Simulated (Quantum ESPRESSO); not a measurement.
# Projected density-of-states run, with input and output: ZrN (part 2 of 3)

ZrN (Fm-3m, 2 atoms in the cell); Kohn-Sham DFT of a periodic cell, HLE16, spin-orbit coupling, PseudoDojo 0.4 FR PBE stringent (Quantum ESPRESSO 7.5); cutoff 1142.88 eV, 7×7×7 k-mesh, fermi-dirac of 0.025 eV, non-collinear spins. The structure derives from an entry of the Crystallography Open Database.

Geometry of the input (Å; fractional positions):
```
0.0000  2.3000  2.3000
2.3000  0.0000  2.3000
2.3000  2.3000  0.0000
Zr 0.5000  0.5000  0.5000
N  0.0000  0.0000  0.0000
```

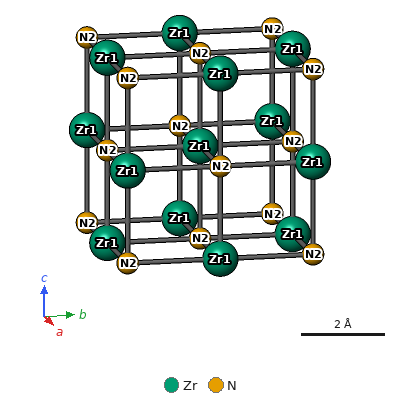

*The input geometry (ball-and-stick view of the cell 4 times as large as that of the calculation, set on its symmetry axes, seen slightly off an axis; atoms are numbered from 1 in the order of the input). An atom can appear more than once, as a periodic image.*

## What the program printed, continued
```
     total energy              =    -128.27196375 Ry
     estimated scf accuracy    <       0.00000265 Ry

     total magnetization       =    -0.00    -0.00     0.03 Bohr mag/cell
     absolute magnetization    =     0.08 Bohr mag/cell

     iteration #  8     ecut=    84.00 Ry     beta= 0.30
     Davidson diagonalization with overlap
     ethr =  1.56E-08,  avg # of iterations =  2.0

     total energy              =    -128.27197086 Ry
     estimated scf accuracy    <       0.00000126 Ry

     total magnetization       =     0.00    -0.00     0.02 Bohr mag/cell
     absolute magnetization    =     0.06 Bohr mag/cell

     iteration #  9     ecut=    84.00 Ry     beta= 0.30
     Davidson diagonalization with overlap
     ethr =  7.41E-09,  avg # of iterations =  3.1

     total energy              =    -128.27197483 Ry
     estimated scf accuracy    <       0.00000186 Ry

     total magnetization       =     0.00     0.00     0.02 Bohr mag/cell
     absolute magnetization    =     0.04 Bohr mag/cell

     iteration # 10     ecut=    84.00 Ry     beta= 0.30
     Davidson diagonalization with overlap
     ethr =  7.41E-09,  avg # of iterations =  2.9

     total energy              =    -128.27199677 Ry
     estimated scf accuracy    <       0.00000033 Ry

     total magnetization       =     0.00     0.00     0.00 Bohr mag/cell
     absolute magnetization    =     0.01 Bohr mag/cell

     iteration # 11     ecut=    84.00 Ry     beta= 0.30
     Davidson diagonalization with overlap
     ethr =  1.94E-09,  avg # of iterations =  2.0

     total energy              =    -128.27199747 Ry
     estimated scf accuracy    <       0.00000015 Ry

     total magnetization       =     0.00     0.00     0.00 Bohr mag/cell
     absolute magnetization    =     0.00 Bohr mag/cell

     iteration # 12     ecut=    84.00 Ry     beta= 0.30
     Davidson diagonalization with overlap
     ethr =  8.77E-10,  avg # of iterations =  2.0

     total energy              =    -128.27199766 Ry
     estimated scf accuracy    <          5.0E-09 Ry

     total magnetization       =     0.00    -0.00     0.00 Bohr mag/cell
     absolute magnetization    =     0.00 Bohr mag/cell

     iteration # 13     ecut=    84.00 Ry     beta= 0.30
     Davidson diagonalization with overlap
     ethr =  2.93E-11,  avg # of iterations =  3.0

 ==============================================================================
     atom number    1 relative position :    0.7071   0.7071   0.7071
     charge :     8.417352  (integrated on a sphere of radius 0.292)
     magnetization :          0.000000    0.000000    0.000095
     magnetization/charge:    0.000000    0.000000    0.000011
     polar coord.: r, theta, phi [deg] :     0.000095    0.000000  360.000000

 ==============================================================================

 ==============================================================================
     atom number    2 relative position :    0.0000   0.0000   0.0000
     charge :     5.220667  (integrated on a sphere of radius 0.292)
     magnetization :         -0.000000   -0.000000   -0.000056
     magnetization/charge:   -0.000000   -0.000000   -0.000011
     polar coord.: r, theta, phi [deg] :     0.000056  180.000000  360.000000

 ==============================================================================

     End of self-consistent calculation

          k = 0.0000 0.0000 0.0000 (  2109 PWs)   bands (ev):

   -36.9017 -36.9015 -15.4555 -15.4554 -13.5754 -13.5754 -13.5752 -13.5752
    -1.7299  -1.7299  11.7078  11.7078  11.7693  11.7694  11.7694  11.7694
    14.1721  14.1724  14.1724  14.1726  14.2603  14.2605  15.8480  15.8480
    15.8483  15.8483  17.6826  17.6826  24.6296  24.6297  36.5719  36.5720
    36.5721  36.5722  36.6875  36.6877

          k = 0.1010 0.1010-0.1010 (  2118 PWs)   bands (ev):

   -36.8814 -36.8812 -15.5181 -15.5181 -13.7068 -13.7066 -13.5904 -13.5902
    -1.3978  -1.3978  10.5201  10.5201  10.8673  10.8673  10.8825  10.8825
    14.5949  14.5952  14.6762  14.6765  14.7288  14.7291  17.0619  17.0620
    17.0633  17.0634  18.6483  18.6483  25.7183  25.7184  33.9900  33.9903
    34.7031  34.7033  34.7531  34.7533

          k = 0.2020 0.2020-0.2020 (  2127 PWs)   bands (ev):

   -36.8354 -36.8352 -15.6758 -15.6757 -13.9630 -13.9629 -13.6237 -13.6236
    -0.6291  -0.6290   8.6249   8.6250   9.6680   9.6681   9.6702   9.6702
    15.4676  15.4678  15.8273  15.8275  15.8626  15.8628  19.2843  19.2844
    19.2931  19.2932  20.1806  20.1807  27.0035  27.0035  30.8744  30.8746
    31.0300  31.0302  32.6779  32.6781

          k = 0.3030 0.3030-0.3030 (  2129 PWs)   bands (ev):

   -36.7982 -36.7980 -15.8190 -15.8188 -14.1331 -14.1330 -13.6502 -13.6500
     0.0383   0.0384   7.3684   7.3685   8.9766   8.9766   8.9863   8.9863
    16.8023  16.8024  16.9874  16.9877  17.0405  17.0407  20.0931  20.0931
    21.0709  21.0709  21.0845  21.0846  27.0077  27.0078  27.9387  27.9389
    28.1093  28.1094  34.9037  34.9038

          k = 0.2020-0.0000 0.0000 (  2129 PWs)   bands (ev):

   -36.8747 -36.8744 -15.5353 -15.5352 -13.7130 -13.7129 -13.6318 -13.6317
    -1.3399  -1.3399   9.7279   9.7279  11.2714  11.2714  11.3265  11.3265
    13.4991  13.4995  15.4111  15.4112  15.4688  15.4689  16.1022  16.1024
    17.2071  17.2073  19.6192  19.6192  26.1186  26.1187  33.5039  33.5040
    33.6708  33.6709  35.8806  35.8809

          k = 0.3030 0.1010-0.1010 (  2128 PWs)   bands (ev):

   -36.8373 -36.8371 -15.6516 -15.6515 -13.9124 -13.9123 -13.6736 -13.6735
    -0.8603  -0.8602   8.7044   8.7044  10.2585  10.2586  10.5272  10.5272
    13.7111  13.7115  16.3795  16.3798  16.4616  16.4619  17.5187  17.5189
    18.4934  18.4936  21.3306  21.3307  27.5160  27.5160  30.7791  30.7793
    31.0847  31.0849  34.3145  34.3148

          k = 0.4041 0.2020-0.2020 (  2123 PWs)   bands (ev):

   -36.7972 -36.7970 -15.7891 -15.7890 -14.1026 -14.1024 -13.7136 -13.7135
    -0.3121  -0.3120   7.9677   7.9677   9.2482   9.2483   9.5685   9.5686
    14.8843  14.8846  17.3029  17.3030  17.3754  17.3755  19.6358  19.6359
    19.9227  19.9227  22.0732  22.0732  26.7770  26.7771  28.6459  28.6461
    29.0408  29.0410  35.1712  35.1713

          k =-0.2020-0.4041 0.4041 (  2134 PWs)   bands (ev):

   -36.7847 -36.7845 -15.8344 -15.8343 -14.1587 -14.1585 -13.7254 -13.7252
    -0.0905  -0.0904   7.6194   7.6195   9.0661   9.0662   9.2014   9.2015
    16.4300  16.4303  16.9181  16.9182  17.1114  17.1117  19.9890  19.9891
    21.2418  21.2419  21.9986  21.9987  26.6380  26.6382  27.4966  27.4968
    28.4871  28.4874  35.3966  35.3968

          k =-0.1010-0.3030 0.3030 (  2134 PWs)   bands (ev):

   -36.8095 -36.8093 -15.7483 -15.7482 -14.0568 -14.0567 -13.6942 -13.6940
    -0.3856  -0.3855   8.0780   8.0780   9.1823   9.1823   9.8336   9.8337
    15.6364  15.6365  15.9203  15.9207  17.2036  17.2040  18.4477  18.4478
    20.9547  20.9547  21.3868  21.3868  27.0708  27.0709  28.1675  28.1677
    31.1440  31.1443  34.6957  34.6959

          k =-0.0000-0.2020 0.2020 (  2123 PWs)   bands (ev):

   -36.8525 -36.8523 -15.6077 -15.6077 -13.8547 -13.8545 -13.6361 -13.6359
    -0.9742  -0.9741   9.2475   9.2475   9.8789   9.8790  10.6881  10.6881
    14.8807  14.8809  14.9304  14.9306  16.1421  16.1426  16.9384  16.9386
    19.1351  19.1352  20.0399  20.0400  26.9584  26.9585  30.5367  30.5371
    33.8971  33.8974  35.0029  35.0032

          k = 0.4041-0.0000 0.0000 (  2121 PWs)   bands (ev):

   -36.8138 -36.8136 -15.7074 -15.7073 -13.9709 -13.9707 -13.7576 -13.7576
    -0.9435  -0.9434   8.6249   8.6249  11.0208  11.0209  11.0987  11.0987
    12.2943  12.2947  16.7201  16.7204  17.3635  17.3635  17.4468  17.4469
    18.2771  18.2773  22.5756  22.5757  29.2932  29.2932  29.7942  29.7945
    30.7758  30.7758  30.9255  30.9256

          k = 0.5051 0.1010-0.1010 (  2133 PWs)   bands (ev):

   -36.7824 -36.7822 -15.7956 -15.7955 -14.0914 -14.0913 -13.8212 -13.8211
    -0.8430  -0.8430   8.8689   8.8689  10.1424  10.1425  10.5733  10.5733
    12.8987  12.8989  17.7774  17.7777  17.9124  17.9127  18.1353  18.1355
    19.1856  19.1858  23.1124  23.1124  26.8171  26.8174  29.3139  29.3140
    29.8598  29.8600  32.7604  32.7606

          k =-0.1010-0.5051 0.5051 (  2140 PWs)   bands (ev):

   -36.7668 -36.7666 -15.8389 -15.8388 -14.1568 -14.1566 -13.8608 -13.8607
    -0.5933  -0.5932   8.7092   8.7093   9.5825   9.5825   9.7604   9.7604
    14.4393  14.4395  17.3798  17.3800  17.6149  17.6153  19.3797  19.3799
    19.9757  19.9759  24.1707  24.1707  25.9334  25.9336  27.4264  27.4265
    29.9246  29.9248  34.1997  34.1999

          k = 0.0000-0.4041 0.4041 (  2141 PWs)   bands (ev):

   -36.7789 -36.7787 -15.8146 -15.8145 -14.1418 -14.1416 -13.8096 -13.8094
    -0.3661  -0.3660   8.1095   8.1096   9.2240   9.2241   9.7769   9.7769
    16.3206  16.3209  16.4734  16.4735  16.6564  16.6567  18.5414  18.5416
    21.3146  21.3147  23.7961  23.7963  26.3954  26.3954  26.6488  26.6490
    31.3208  31.3211  33.2239  33.2242

          k = 0.6061-0.0000 0.0000 (  2132 PWs)   bands (ev):

   -36.7649 -36.7647 -15.8358 -15.8357 -14.1381 -14.1379 -13.8575 -13.8574
    -1.1663  -1.1662   9.5759   9.5759  11.1518  11.1518  11.2458  11.2458
    11.5363  11.5366  17.2950  17.2953  18.3128  18.3128  18.4232  18.4233
    18.8922  18.8924  23.3422  23.3423  25.5943  25.5946  30.4704  30.4705
    30.6674  30.6676  31.7568  31.7568

          k =-0.0000-0.6061 0.6061 (  2133 PWs)   bands (ev):

   -36.7579 -36.7577 -15.8509 -15.8508 -14.1530 -14.1529 -13.8963 -13.8962
    -1.0609  -1.0608   9.8038   9.8039  10.0984  10.0984  10.7121  10.7121
    12.6574  12.6576  18.0905  18.0907  18.1929  18.1931  18.3036  18.3037
    19.0175  19.0177  24.1745  24.1746  24.9250  24.9254  29.2298  29.2299
    30.7725  30.7727  33.0345  33.0346

          k = 0.4041 0.2020 0.0000 (  2132 PWs)   bands (ev):

   -36.8029 -36.8027 -15.7484 -15.7483 -14.0434 -14.0433 -13.7554 -13.7554
    -0.6200  -0.6199   8.3919   8.3919   9.7011   9.7011  10.2271  10.2272
    14.0102  14.0105  17.1092  17.1095  17.2818  17.2820  17.8739  17.8741
    19.8464  19.8465  22.5236  22.5237  27.7085  27.7086  27.8845  27.8845
    31.8723  31.8726  32.8058  32.8061

          k =-0.2020-0.4041 0.6061 (  2145 PWs)   bands (ev):

   -36.7752 -36.7750 -15.8251 -15.8250 -14.1426 -14.1425 -13.8248 -13.8247
    -0.4433  -0.4432   8.3299   8.3299   9.3580   9.3580   9.7027   9.7028
    15.1357  15.1360  16.6798  16.6800  17.7546  17.7550  19.0114  19.0116
    20.6636  20.6637  23.5860  23.5860  26.3306  26.3307  27.3889  27.3890
    29.8553  29.8556  34.1845  34.1848

          k =-0.1010-0.5051 0.7071 (  2144 PWs)   bands (ev):

   -36.7632 -36.7630 -15.8377 -15.8376 -14.1308 -14.1307 -13.9022 -13.9022
    -0.8726  -0.8725   9.3785   9.3785   9.9272   9.9272  10.1367  10.1367
    13.5322  13.5324  17.3534  17.3536  18.2409  18.2409  18.3894  18.3896
    19.6202  19.6203  24.0689  24.0689  25.8871  25.8873  28.2985  28.2986
    30.5250  30.5251  33.0885  33.0887

          k =-0.0000-0.4041 0.6061 (  2145 PWs)   bands (ev):

   -36.7600 -36.7598 -15.8436 -15.8435 -14.1351 -14.1349 -13.9338 -13.9336
    -0.6901  -0.6901   8.9789   8.9790   9.7118   9.7118   9.8165   9.8165
    14.9370  14.9372  16.1782  16.1783  18.2426  18.2430  18.7553  18.7555
    19.9849  19.9851  25.7399  25.7399  25.9962  25.9964  26.5106  26.5107
    30.5043  30.5045  33.3211  33.3214

          k = 0.0000-0.0000 0.2020 (  2129 PWs)   bands (ev):

   -36.8747 -36.8744 -15.5353 -15.5352 -13.7130 -13.7129 -13.6319 -13.6316
    -1.3399  -1.3399   9.7279   9.7279  11.2714  11.2714  11.3265  11.3265
    13.4992  13.4994  15.4110  15.4113  15.4687  15.4691  16.1022  16.1025
    17.2071  17.2072  19.6192  19.6192  26.1186  26.1187  33.5038  33.5041
    33.6707  33.6711  35.8806  35.8808

          k = 0.1010-0.1010 0.3030 (  2128 PWs)   bands (ev):

   -36.8373 -36.8371 -15.6516 -15.6515 -13.9124 -13.9123 -13.6737 -13.6735
    -0.8603  -0.8602   8.7044   8.7045  10.2585  10.2586  10.5272  10.5273
    13.7112  13.7114  16.3795  16.3799  16.4616  16.4619  17.5187  17.5190
    18.4935  18.4935  21.3306  21.3306  27.5160  27.5160  30.7791  30.7793
    31.0846  31.0850  34.3145  34.3147

          k = 0.2020-0.2020 0.4041 (  2123 PWs)   bands (ev):

   -36.7972 -36.7970 -15.7891 -15.7890 -14.1026 -14.1024 -13.7137 -13.7135
    -0.3121  -0.3120   7.9677   7.9678   9.2482   9.2482   9.5685   9.5686
    14.8843  14.8845  17.3028  17.3032  17.3753  17.3756  19.6357  19.6359
    19.9227  19.9227  22.0732  22.0733  26.7770  26.7771  28.6458  28.6462
    29.0408  29.0410  35.1712  35.1714

          k =-0.4041 0.4041-0.2020 (  2134 PWs)   bands (ev):

   -36.7847 -36.7845 -15.8344 -15.8343 -14.1586 -14.1585 -13.7254 -13.7252
    -0.0905  -0.0904   7.6194   7.6195   9.0661   9.0662   9.2014   9.2015
    16.4300  16.4302  16.9181  16.9183  17.1113  17.1118  19.9890  19.9891
    21.2418  21.2419  21.9986  21.9987  26.6381  26.6382  27.4966  27.4968
    28.4871  28.4875  35.3966  35.3968

          k =-0.3030 0.3030-0.1010 (  2134 PWs)   bands (ev):

   -36.8095 -36.8093 -15.7483 -15.7482 -14.0568 -14.0567 -13.6942 -13.6941
    -0.3856  -0.3855   8.0780   8.0780   9.1823   9.1824   9.8336   9.8337
    15.6364  15.6366  15.9203  15.9207  17.2037  17.2039  18.4476  18.4478
    20.9547  20.9548  21.3868  21.3868  27.0708  27.0709  28.1675  28.1677
    31.1439  31.1443  34.6956  34.6959

          k =-0.2020 0.2020-0.0000 (  2123 PWs)   bands (ev):

   -36.8525 -36.8523 -15.6078 -15.6077 -13.8546 -13.8546 -13.6360 -13.6360
    -0.9742  -0.9741   9.2475   9.2475   9.8789   9.8790  10.6880  10.6881
    14.8806  14.8810  14.9303  14.9307  16.1422  16.1425  16.9384  16.9386
    19.1351  19.1352  20.0399  20.0400  26.9584  26.9585  30.5368  30.5370
    33.8971  33.8974  35.0028  35.0032

          k = 0.0000-0.0000 0.4041 (  2121 PWs)   bands (ev):

   -36.8138 -36.8136 -15.7073 -15.7073 -13.9709 -13.9708 -13.7577 -13.7575
    -0.9435  -0.9434   8.6249   8.6249  11.0208  11.0209  11.0987  11.0987
    12.2944  12.2946  16.7201  16.7204  17.3633  17.3637  17.4467  17.4471
    18.2772  18.2773  22.5757  22.5757  29.2932  29.2932  29.7943  29.7945
    30.7756  30.7760  30.9254  30.9257

          k = 0.1010-0.1010 0.5051 (  2133 PWs)   bands (ev):

   -36.7824 -36.7822 -15.7956 -15.7955 -14.0914 -14.0913 -13.8213 -13.8210
    -0.8430  -0.8430   8.8689   8.8690  10.1425  10.1425  10.5733  10.5733
    12.8987  12.8989  17.7774  17.7778  17.9124  17.9127  18.1353  18.1355
    19.1857  19.1858  23.1124  23.1124  26.8171  26.8174  29.3139  29.3140
    29.8597  29.8601  32.7604  32.7606

          k =-0.5051 0.5051-0.1010 (  2140 PWs)   bands (ev):

   -36.7668 -36.7666 -15.8389 -15.8389 -14.1567 -14.1567 -13.8608 -13.8606
    -0.5933  -0.5932   8.7093   8.7093   9.5825   9.5825   9.7604   9.7604
    14.4393  14.4395  17.3798  17.3801  17.6149  17.6153  19.3797  19.3799
    19.9757  19.9759  24.1707  24.1707  25.9334  25.9335  27.4264  27.4265
    29.9245  29.9249  34.1995  34.2003

          k =-0.4041 0.4041-0.0000 (  2141 PWs)   bands (ev):

   -36.7789 -36.7787 -15.8146 -15.8145 -14.1417 -14.1417 -13.8095 -13.8094
    -0.3661  -0.3660   8.1096   8.1096   9.2240   9.2241   9.7769   9.7769
    16.3207  16.3208  16.4733  16.4735  16.6563  16.6568  18.5414  18.5417
    21.3146  21.3147  23.7962  23.7962  26.3953  26.3954  26.6489  26.6490
    31.3208  31.3211  33.2239  33.2243

          k = 0.0000-0.0000 0.6061 (  2132 PWs)   bands (ev):

   -36.7649 -36.7647 -15.8358 -15.8357 -14.1380 -14.1380 -13.8576 -13.8573
    -1.1663  -1.1662   9.5759   9.5759  11.1517  11.1518  11.2458  11.2458
    11.5363  11.5365  17.2950  17.2953  18.3126  18.3130  18.4230  18.4234
    18.8922  18.8923  23.3423  23.3423  25.5943  25.5945  30.4703  30.4706
    30.6673  30.6677  31.7568  31.7568
```

Run time: the Quantum ESPRESSO run behind this (2 atoms in its input) needed 5.2 min (wall time) on one thread of Intel Xeon at 2.8 GHz (Skylake/Cascade Lake). The host was shared with other jobs, which can slow a run.
